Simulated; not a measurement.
**Geometry relaxation of W₅SiS₁₀F (part 2 of 5)**

The same run, continued: W₅SiS₁₀F (slab, 17 atoms in the cell); DFT PBE+D3(BJ), scalar-relativistic, plane waves, PAW, spin-polarised; cutoff 420 eV, 5×5×1 k-mesh, Gaussian smearing of 0.05 eV, collinear spins. The structure derives from an entry of the Crystallography Open Database. The input holds or restrains some coordinates. Forces given for the steps count only the free coordinates. It belongs to a series of runs on one base structure; here: SiF put at a top S site.

Geometry of the input (Å; fractional positions):
```
5.4684  0.0000  0.0000
1.8228  6.0393  0.0000
0.0000  0.0000  26.8644
W  0.5007  0.9980  0.3164
S  0.7472  0.2583  0.3164
S  0.9208  0.7375  0.3164
W  0.0007  0.9980  0.3752
S  0.2472  0.2583  0.3752
S  0.4208  0.7375  0.3752
W  0.4914  0.9980  0.4344
S  0.7464  0.2535  0.4353
S  0.9175  0.7423  0.4353
W  0.0015  0.9980  0.4961
S  0.2369  0.2611  0.4932
S  0.4131  0.7328  0.4929
W  0.5321  0.9960  0.5463
S  0.7347  0.2606  0.5568
S  0.9149  0.7353  0.5572
Si 0.9149  0.7353  0.6376
F  0.9632  0.6548  0.6953
```

What the program printed, continued:
```
relax step   2: F+E_penalty+E_count = -62396.26797362 eV  Δ(F+E_penalty+E_count) = -5.235e-1 eV  max|allowed force component| = 1.241e0 eV/Å  Δτ_max = 0.1928 Å  (10 SCF iters, dr2 threshold 1.00e-4 eV, accepted)
[... from here on the SCF iterations and repeated set-up lines of each step are left out, up to the last step ...]
SCF 3 converged in 8 iterations: F = -62396.644437 eV  dr2 = 3.54e-5
relax step   3: F+E_penalty+E_count = -62396.64443748 eV  Δ(F+E_penalty+E_count) = -3.765e-1 eV  max|allowed force component| = 1.928e0 eV/Å  Δτ_max = 0.1922 Å  (8 SCF iters, dr2 threshold 9.62e-5 eV, accepted)
SCF 4 converged in 8 iterations: F = -62397.021176 eV  dr2 = 5.44e-5
relax step   4: F+E_penalty+E_count = -62397.02117615 eV  Δ(F+E_penalty+E_count) = -3.767e-1 eV  max|allowed force component| = 1.908e0 eV/Å  Δτ_max = 0.1948 Å  (8 SCF iters, dr2 threshold 1.00e-4 eV, accepted)
SCF 5 converged in 9 iterations: F = -62397.310624 eV  dr2 = 5.22e-6
relax step   5: F+E_penalty+E_count = -62397.31062428 eV  Δ(F+E_penalty+E_count) = -2.894e-1 eV  max|allowed force component| = 1.320e0 eV/Å  Δτ_max = 0.1914 Å  (9 SCF iters, dr2 threshold 1.00e-4 eV, accepted)
SCF 6 converged in 9 iterations: F = -62397.518302 eV  dr2 = 5.55e-6
relax step   6: F+E_penalty+E_count = -62397.51830193 eV  Δ(F+E_penalty+E_count) = -2.077e-1 eV  max|allowed force component| = 6.445e-1 eV/Å  Δτ_max = 0.1948 Å  (9 SCF iters, dr2 threshold 1.00e-4 eV, accepted)
SCF 7 converged in 10 iterations: F = -62397.643573 eV  dr2 = 1.34e-6
relax step   7: F+E_penalty+E_count = -62397.64357291 eV  Δ(F+E_penalty+E_count) = -1.253e-1 eV  max|allowed force component| = 5.356e-1 eV/Å  Δτ_max = 0.1952 Å  (10 SCF iters, dr2 threshold 9.90e-5 eV, accepted)
SCF 8 converged in 10 iterations: F = -62397.748326 eV  dr2 = 2.04e-6
relax step   8: F+E_penalty+E_count = -62397.74832632 eV  Δ(F+E_penalty+E_count) = -1.048e-1 eV  max|allowed force component| = 6.460e-1 eV/Å  Δτ_max = 0.1962 Å  (10 SCF iters, dr2 threshold 6.84e-5 eV, accepted)
SCF 9 converged in 9 iterations: F = -62397.886692 eV  dr2 = 6.08e-6
relax step   9: F+E_penalty+E_count = -62397.88669219 eV  Δ(F+E_penalty+E_count) = -1.384e-1 eV  max|allowed force component| = 7.666e-1 eV/Å  Δτ_max = 0.1950 Å  (9 SCF iters, dr2 threshold 1.00e-4 eV, accepted)
SCF 10 converged in 9 iterations: F = -62398.078745 eV  dr2 = 2.15e-5
relax step  10: F+E_penalty+E_count = -62398.07874491 eV  Δ(F+E_penalty+E_count) = -1.921e-1 eV  max|allowed force component| = 9.031e-1 eV/Å  Δτ_max = 0.1948 Å  (9 SCF iters, dr2 threshold 1.00e-4 eV, accepted)
SCF 11 converged in 8 iterations: F = -62398.330630 eV  dr2 = 1.62e-5
relax step  11: F+E_penalty+E_count = -62398.33062983 eV  Δ(F+E_penalty+E_count) = -2.519e-1 eV  max|allowed force component| = 9.679e-1 eV/Å  Δτ_max = 0.1987 Å  (8 SCF iters, dr2 threshold 1.00e-4 eV, accepted)
SCF 12 converged in 10 iterations: F = -62398.657373 eV  dr2 = 1.12e-6
relax step  12: F+E_penalty+E_count = -62398.65737308 eV  Δ(F+E_penalty+E_count) = -3.267e-1 eV  max|allowed force component| = 9.338e-1 eV/Å  Δτ_max = 0.1949 Å  (10 SCF iters, dr2 threshold 1.00e-4 eV, accepted)
SCF 13 converged in 10 iterations: F = -62399.058038 eV  dr2 = 1.61e-5
relax step  13: F+E_penalty+E_count = -62399.05803821 eV  Δ(F+E_penalty+E_count) = -4.007e-1 eV  max|allowed force component| = 9.126e-1 eV/Å  Δτ_max = 0.1949 Å  (10 SCF iters, dr2 threshold 1.00e-4 eV, accepted)
SCF 14 converged in 10 iterations: F = -62399.428601 eV  dr2 = 2.74e-6
relax step  14: F+E_penalty+E_count = -62399.42860055 eV  Δ(F+E_penalty+E_count) = -3.706e-1 eV  max|allowed force component| = 9.322e-1 eV/Å  Δτ_max = 0.1948 Å  (10 SCF iters, dr2 threshold 1.00e-4 eV, accepted)
SCF 15 converged in 9 iterations: F = -62399.680690 eV  dr2 = 7.34e-5
relax step  15: F+E_penalty+E_count = -62399.68068962 eV  Δ(F+E_penalty+E_count) = -2.521e-1 eV  max|allowed force component| = 6.043e-1 eV/Å  Δτ_max = 0.1948 Å  (9 SCF iters, dr2 threshold 1.00e-4 eV, accepted)
SCF 16 converged in 7 iterations: F = -62399.786788 eV  dr2 = 6.64e-5
relax step  16: F+E_penalty+E_count = -62399.78678759 eV  Δ(F+E_penalty+E_count) = -1.061e-1 eV  max|allowed force component| = 6.194e-1 eV/Å  Δτ_max = 0.2000 Å  (7 SCF iters, dr2 threshold 1.00e-4 eV, accepted)
SCF 17 converged in 8 iterations: F = -62399.889603 eV  dr2 = 4.04e-5
relax step  17: F+E_penalty+E_count = -62399.88960259 eV  Δ(F+E_penalty+E_count) = -1.028e-1 eV  max|allowed force component| = 2.814e-1 eV/Å  Δτ_max = 0.1950 Å  (8 SCF iters, dr2 threshold 1.00e-4 eV, accepted)
SCF 18 converged in 10 iterations: F = -62399.952973 eV  dr2 = 4.46e-8
relax step  18: F+E_penalty+E_count = -62399.95297251 eV  Δ(F+E_penalty+E_count) = -6.337e-2 eV  max|allowed force component| = 1.770e-1 eV/Å  Δτ_max = 0.2000 Å  (10 SCF iters, dr2 threshold 1.63e-5 eV, accepted)
SCF 19 converged in 10 iterations: F = -62399.991175 eV  dr2 = 2.81e-8
relax step  19: F+E_penalty+E_count = -62399.99117468 eV  Δ(F+E_penalty+E_count) = -3.820e-2 eV  max|allowed force component| = 1.229e-1 eV/Å  Δτ_max = 0.1943 Å  (10 SCF iters, dr2 threshold 6.46e-6 eV, accepted)
SCF 20 converged in 11 iterations: F = -62400.014401 eV  dr2 = 3.83e-8
relax step  20: F+E_penalty+E_count = -62400.01440125 eV  Δ(F+E_penalty+E_count) = -2.323e-2 eV  max|allowed force component| = 6.687e-2 eV/Å  Δτ_max = 0.2000 Å  (11 SCF iters, dr2 threshold 5.98e-6 eV, accepted)
SCF 21 converged in 12 iterations: F = -62400.022312 eV  dr2 = 1.35e-8
relax step  21: F+E_penalty+E_count = -62400.02231185 eV  Δ(F+E_penalty+E_count) = -7.911e-3 eV  max|allowed force component| = 4.034e-2 eV/Å  Δτ_max = 0.1895 Å  (12 SCF iters, dr2 threshold 1.32e-6 eV, accepted)
SCF 22 converged in 10 iterations: F = -62400.022939 eV  dr2 = 7.77e-10
relax step  22: F+E_penalty+E_count = -62400.02293886 eV  Δ(F+E_penalty+E_count) = -6.270e-4 eV  max|allowed force component| = 3.100e-2 eV/Å  Δτ_max = 0.0441 Å  (10 SCF iters, accepted)
SCF iter   1: F=—  HF=-62400.023487 eV  |F-HF|=—  |Δ(HF+E_count)|=         —  Δρ=1.28e-4 (↑1.28e-4 ↓1.25e-4)  dr2=3.05e-4  dr2_m=8.11e-6  M=1.039 μB ∫|m|=1.227 μB  β_m=1.00  ethr=1.85e-6  p=-0.218 e·Å  D=-4.44e-2 V/Å  ΔV_dip=1.19 eV  dr2_dipole=1.07e-6  V_vac-E_F(+/−)=5.59/4.39 eV  ⟨swp⟩=3.3  Hψ=5313  notcnv=0  defer=194
efield: sawtooth ramp at fractional position 0.9859 (handed on by an earlier solve), width 0.0400; the density the first Hamiltonian is built on has a dipole p = -0.218 e·Å; the dipole correction subtracts the counter field D = -4.44e-2 V/Å, which shifts the + side's vacuum level by +1.19 eV against the − side's; the planar-averaged density in the ramp window peaks in size at 5.7e-7 e/Å³
preconditioner: auto → LDOS  [metal: Δε(μ)=0.040 eV  Ē_g=7.857 eV  σ=0.050 eV  W_gap=0.42  n_scr=100 (ndim 8)  ℏωp=12.4 eV  f_vac=0.611  D(μ)=1.80/eV (n_scr^D=4)]
spin=Collinear: LDOS preconditioning applied to the charge; magnetization (m = ρ↑ − ρ↓) channel mixes plain (no charge-response kernel on spin).
SCF iter   2: F=—  HF=-62400.023232 eV  |F-HF|=—  |Δ(HF+E_count)|=   2.55e-4  Δρ=8.27e-5 (↑8.27e-5 ↓8.26e-5)  dr2=1.15e-4  dr2_m=5.54e-7  M=1.039 μB ∫|m|=1.227 μB  β_m=0.50  ethr=2.16e-7  p=-0.218 e·Å  D=-4.45e-2 V/Å  ΔV_dip=1.20 eV  dr2_dipole=6.03e-7  V_vac-E_F(+/−)=5.59/4.39 eV  ⟨swp⟩=1.7  Hψ=3000  notcnv=0  defer=195
density mixer auto → msr1: a metal under ldos (density of states about μ 0.77 of a free-electron gas's, 112 screened modes)
SCF iter   3: F=—  HF=-62400.023221 eV  |F-HF|=—  |Δ(HF+E_count)|=   1.05e-5  Δρ=2.57e-5 (↑2.38e-5 ↓2.57e-5)  dr2=5.41e-6  dr2_m=1.81e-6  M=1.039 μB ∫|m|=1.226 μB  β_m=0.61  ethr=8.15e-8  p=-0.219 e·Å  D=-4.46e-2 V/Å  ΔV_dip=1.20 eV  dr2_dipole=6.77e-8  V_vac-E_F(+/−)=5.59/4.39 eV  ⟨swp⟩=2.0  Hψ=3580  notcnv=0  defer=195
SCF iter   4: F=—  HF=-62400.023226 eV  |F-HF|=—  |Δ(HF+E_count)|=   4.32e-6  Δρ=8.53e-6 (↑7.90e-6 ↓8.53e-6)  dr2=7.23e-7  dr2_m=4.20e-7  M=1.039 μB ∫|m|=1.226 μB  β_m=0.65  ethr=3.84e-9  p=-0.219 e·Å  D=-4.46e-2 V/Å  ΔV_dip=1.20 eV  dr2_dipole=4.45e-9  V_vac-E_F(+/−)=5.59/4.39 eV  ⟨swp⟩=2.4  Hψ=3621  notcnv=0  defer=195
SCF iter   5: F=—  HF=-62400.023227 eV  |F-HF|=—  |Δ(HF+E_count)|=   1.32e-6  Δρ=2.88e-6 (↑2.88e-6 ↓2.84e-6)  dr2=1.19e-7  dr2_m=4.97e-8  M=1.039 μB ∫|m|=1.226 μB  β_m=0.66  ethr=5.13e-10  p=-0.219 e·Å  D=-4.46e-2 V/Å  ΔV_dip=1.20 eV  dr2_dipole=2.44e-9  V_vac-E_F(+/−)=5.59/4.39 eV  ⟨swp⟩=2.0  Hψ=3907  notcnv=0  defer=195
iter 6 did not close the SCF: its close was put off for a magnetic moment that had not settled (scf_convergence_deferred on its scf_iter line)
SCF iter   6: F=-62400.023227 eV  HF=-62400.023227 eV  |F-HF|=1.62e-8  |Δ(HF+E_count)|=   1.86e-7  Δρ=1.29e-6 (↑1.28e-6 ↓1.29e-6)  dr2=3.32e-8  dr2_m=9.55e-9  M=1.039 μB ∫|m|=1.226 μB  β_m=0.68  ethr=7.09e-11  p=-0.219 e·Å  D=-4.46e-2 V/Å  ΔV_dip=1.20 eV  dr2_dipole=2.35e-10  V_vac-E_F(+/−)=5.59/4.39 eV  ⟨swp⟩=16.6  Hψ=19605  notcnv=0
iter 7 did not close the SCF: its close was put off for a magnetic moment that had not settled (scf_convergence_deferred on its scf_iter line)
SCF iter   7: F=-62400.023227 eV  HF=-62400.023227 eV  |F-HF|=9.02e-10  |Δ(HF+E_count)|=   4.08e-8  Δρ=6.84e-7 (↑6.84e-7 ↓6.17e-7)  dr2=1.03e-8  dr2_m=2.39e-9  M=1.039 μB ∫|m|=1.226 μB  β_m=0.68  ethr=2.35e-11  p=-0.219 e·Å  D=-4.46e-2 V/Å  ΔV_dip=1.20 eV  dr2_dipole=2.11e-10  V_vac-E_F(+/−)=5.59/4.39 eV  ⟨swp⟩=8.1  Hψ=16252  notcnv=0
iter 8 did not close the SCF: its close was put off for a magnetic moment that had not settled (scf_convergence_deferred on its scf_iter line)
SCF iter   8: F=-62400.023227 eV  HF=-62400.023227 eV  |F-HF|=1.88e-9  |Δ(HF+E_count)|=   8.10e-9  Δρ=4.35e-7 (↑4.35e-7 ↓3.43e-7)  dr2=1.54e-9  dr2_m=1.04e-9  M=1.038 μB ∫|m|=1.226 μB  β_m=0.80  ethr=7.29e-12  p=-0.219 e·Å  D=-4.46e-2 V/Å  ΔV_dip=1.20 eV  dr2_dipole=1.30e-10  V_vac-E_F(+/−)=5.59/4.39 eV  ⟨swp⟩=7.2  Hψ=15443  notcnv=0
iter 9 did not close the SCF: its close was put off for a magnetic moment that had not settled (scf_convergence_deferred on its scf_iter line)
SCF iter   9: F=-62400.023227 eV  HF=-62400.023227 eV  |F-HF|=3.86e-10  |Δ(HF+E_count)|=   3.98e-9  Δρ=3.13e-7 (↑3.13e-7 ↓2.44e-7)  dr2=9.20e-10  dr2_m=5.33e-10  M=1.038 μB ∫|m|=1.226 μB  β_m=0.90  ethr=1.09e-12  p=-0.219 e·Å  D=-4.46e-2 V/Å  ΔV_dip=1.20 eV  dr2_dipole=9.67e-11  V_vac-E_F(+/−)=5.59/4.39 eV  ⟨swp⟩=6.7  Hψ=14615  notcnv=0
SCF iter  10: F=-62400.023227 eV  HF=-62400.023227 eV  |F-HF|=0.00e0  |Δ(HF+E_count)|=   1.82e-9  Δρ=2.28e-7 (↑2.28e-7 ↓2.02e-7)  dr2=7.10e-10  dr2_m=3.12e-10  M=1.038 μB ∫|m|=1.226 μB  ethr=1.00e-12  p=-0.219 e·Å  D=-4.46e-2 V/Å  ΔV_dip=1.20 eV  dr2_dipole=7.67e-11  V_vac-E_F(+/−)=5.59/4.39 eV  ⟨swp⟩=6.5  Hψ=14322  notcnv=0
SCF 23 converged in 10 iterations: F = -62400.023227 eV  dr2 = 7.10e-10
relax step  23: F+E_penalty+E_count = -62400.02322720 eV  Δ(F+E_penalty+E_count) = -2.883e-4 eV  max|allowed force component| = 1.048e-2 eV/Å  Δτ_max = 0.0071 Å  (10 SCF iters, accepted)
```

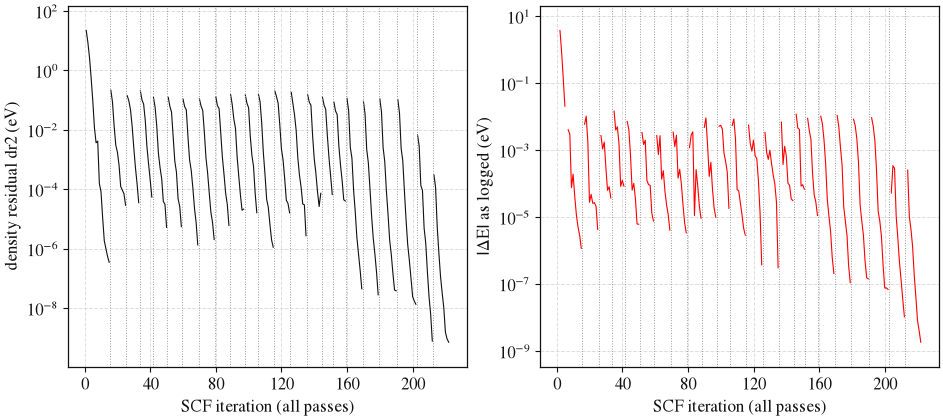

Figure 1. Convergence of the self-consistent field: density residual dr2 and size of the energy change against the SCF iteration. The dotted lines part the SCF passes of the relaxation: geometry steps, rejected trials and re-solves on a re-selected basis. The 23 passes take 7 to 15 iterations each, 222 in all.

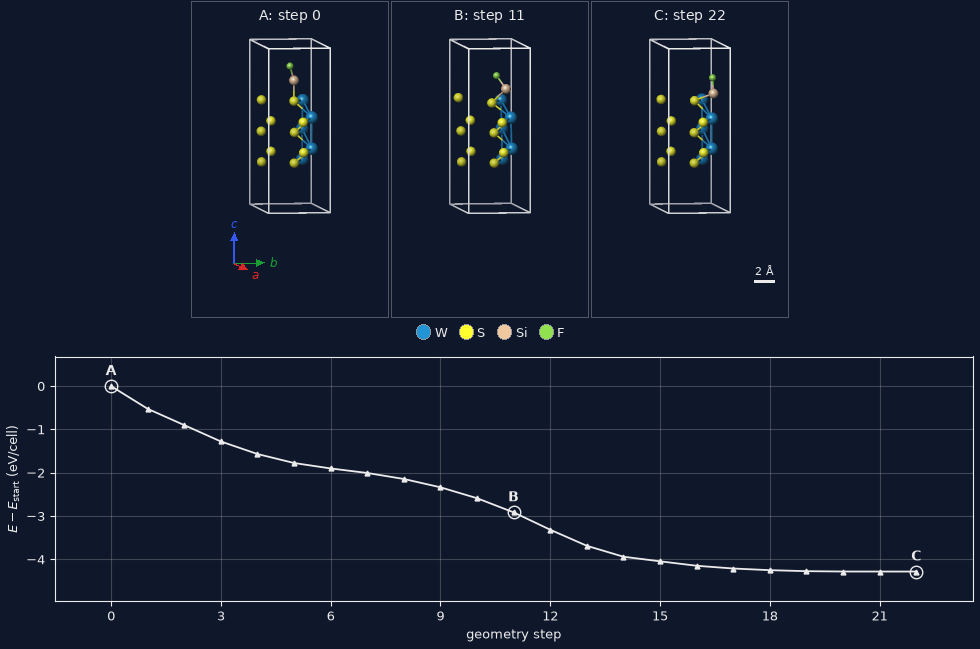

Figure 2. Frames of the restrained relaxation (ball-and-stick view of the cell of the calculation, with the vacuum cut short (origin shifted), seen slightly off an axis) above the curves, on which the letters mark them (the first geometry is step 0 here and step 1 in the log).

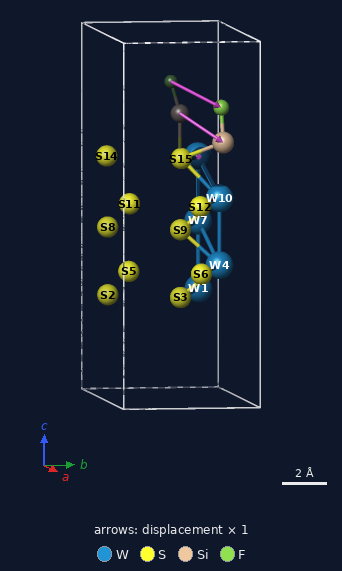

Figure 3. Start (faint) and end (solid) with the displacements as pink arrows, at true length (ball-and-stick view of the cell of the calculation, with the vacuum cut short (origin shifted), seen slightly off an axis). The largest move is that of F17, 2.61 Å. Largest moves by element: F 2.61 Å, Si 2.46 Å, W 0.23 Å, S 0.09 Å. The lattice vectors keep their values. Distances before and after: S14–Si16 3.845 → 2.257 Å, W10–W13 2.903 → 3.176 Å, W13–S15 2.277 → 2.439 Å, W13–S14 2.272 → 2.431 Å. New bonds form: S14–Si16 (3.85 → 2.26 Å). Among the angles that change: W10–S15–Si16 131.6° → 69.1°, S15–Si16–F17 162.1° → 106.9°, W10–S14–W13 75.2° → 79.3°. After 22 geometry steps the energy has fallen by 4.279 eV per cell of the calculation. The largest force component goes from 1.5 to 0.01 eV/Å. (Atoms are counted from 1 in the order of the input.)

```
WARN: The output density's exchange-correlation potential varies sharply where the density is thin. Do not read a vacuum level from v_tot or v_xc, or from such a field of the output density. On a cell that repeats whose density bears no net charge and no dipole along the vacuum's axis use v_es (v_loc + v_h of the components); under efield.dipole_correction with no amplitude use v_es + v_field, which holds any external_charges[].barrier, or the levels of the report's work_function block, which leave it out; under a non-zero efield.amplitude the vacuum is tilted and has no level; on a cell that repeats and bears such a dipole with no correction it is tilted too, and efield.dipole_correction with no amplitude gives each side of its ramp a level where efield: is served; in a cell that repeats whose density bears a net charge (total_charge, or a fill off its count) it is curved and has none; of a slab under crystal.periodic whose density bears no net charge use v_es, which has a level on each side, short of where the two are joined; of another it falls or rises all the way out and has none; of a slab beside external_charges read slab_vacuum_level instead, which it has where they leave it neutral. The grid or the basis barely resolves most such structure, and the values can differ between equally converged runs; as a rule a tighter scf.convergence.dr2_threshold does not remove it. Where the density itself ripples (under the LDA too) a higher basis.ecutwfc lessens it. The files hold the spikes' plane waves up to the density's cutoff. Files: v_tot_of_output_density and the like, and their columns of v_z.tsv (output.write_potential); v_xc_of_output_density and the like, and their columns of v_comp_z.tsv (output.write_potential_components). Measured: with its Gaussian average of σ = 0.25 Å subtracted twice, the exchange-correlation potential is over 0.1 eV at 541 of the grid points where the equally averaged density (valence and model cores) is under 1e-3 e/Å³, and 0.388 eV at the most among them, at an averaged density of 2.0e-7 e/Å³. The input density's (outcome.potential() and, of a run that writes arrays, v_tot and v_xc) is over 0.1 eV, so measured, at 430 points of its own thin density, 0.334 eV at the most. See output.write_potential in the manual, Limitations
SCF converged after 10 iterations
Magnetization: 1.0384 μB (71.0192 up, 69.9808 down)
Absolute magnetization: 1.2303 μB (∫|ρ↑−ρ↓|, with the PAW one-centre terms)
Spin contamination: 0.0150 ħ² per cell (⟨S²⟩ above its minimum at these occupations)
Per-site moments (μB) at R_I (Å): [(0.047011032545309514, 0.992910067120325), (-0.0015582717320848196, 0.992910067120325), (-0.0004967294811453948, 0.9932368891705834), (0.0005263537181421741, 0.992910067120325), (-0.0027471892100976794, 0.992910067120325), (-0.002698313651082006, 0.9932368891705834), (0.028110208918815927, 0.9948939622798441), (0.001026049496278707, 0.9871484371748129), (0.001291674820556042, 0.9869154892614973), (0.001476939436123348, 0.9869154892614973), (0.0029199176102664517, 0.9664799699215725), (0.0024559251530464118, 0.9660872865722019), (0.4149439573647757, 0.9660872865722019), (0.013560067848376534, 0.9310995963174908), (0.013731708714824764, 0.930652310231333), (0.00023541986611307932, 0.6665676630688968), (-0.000908706397630491, 0.6665676630688968)]
Free energy (F): -62400.023227 eV
Harris-Foulkes:  -62400.023227 eV  (|F-HF|=0.00e0)
Internal energy: -62400.020995 eV  (E = F + TS)
E sigma→0 (E₀):  -62400.022111 eV
Entropy (-TS):   -0.002232 eV (-0.131 meV/atom)
Fermi energy:    0.337164 eV
Dipole field:    D = -0.044589 V/Å  (p = -0.218620 e·Å, saw-weighted, corrected)
Work function:   Φ+ = 5.5894 eV   Φ− = 4.3915 eV
Levels:          The Fermi level and band energies are counted from a zero that moves with the ramp; work functions are not
--- Per-component energies (eV) ---
  E_band       = -2483.329574
  E_kinetic    = 3567.138839
  E_local      = -117549.652431  (includes V_loc(G=0)·N_el)
  E_nonlocal   = 388.484984
  E_hartree    = 57038.579001
  E_xc         = -2437.177931
  E_vxc        = -2212.537506  (∫ρ·V_xc dr)
  E_paw        = -49529.197336  (= ΣΔE_a)
  E_vpaw       = -744.413774  (= ΣTr[D̂ρ^β])
  E_aug_tail   = 0.001766  (compensation charges beyond the density's cutoff)
  E_efield     = 0.004874  (sawtooth field / dipole correction)
  E_vefield    = -9.511002  (∫n·V_field dr)
  E_ewald      = 46126.947070
  E_disp       = -5.149831  (pairwise vdW)
  E_smearing   = -0.002232  (= −TS)
  E_closure    = 0.000000  (closes the sum)
  Σ components = -62400.023227   (vs F -62400.023227, Δ=0.00e0)
```

Run time: the PBE+D3(BJ) relaxation behind this (17 atoms in its input) took 48 min of wall time on 4 threads of Arm Neoverse V2, with a peak memory of 2.9 GiB. Command: `dft run input.yaml --threads 4 --pin off --max-ram 10240MiB --backend cpu --events-out ev --progress --plain --runs-dir out`. The host was shared, so the time is rough. The program was a development build.
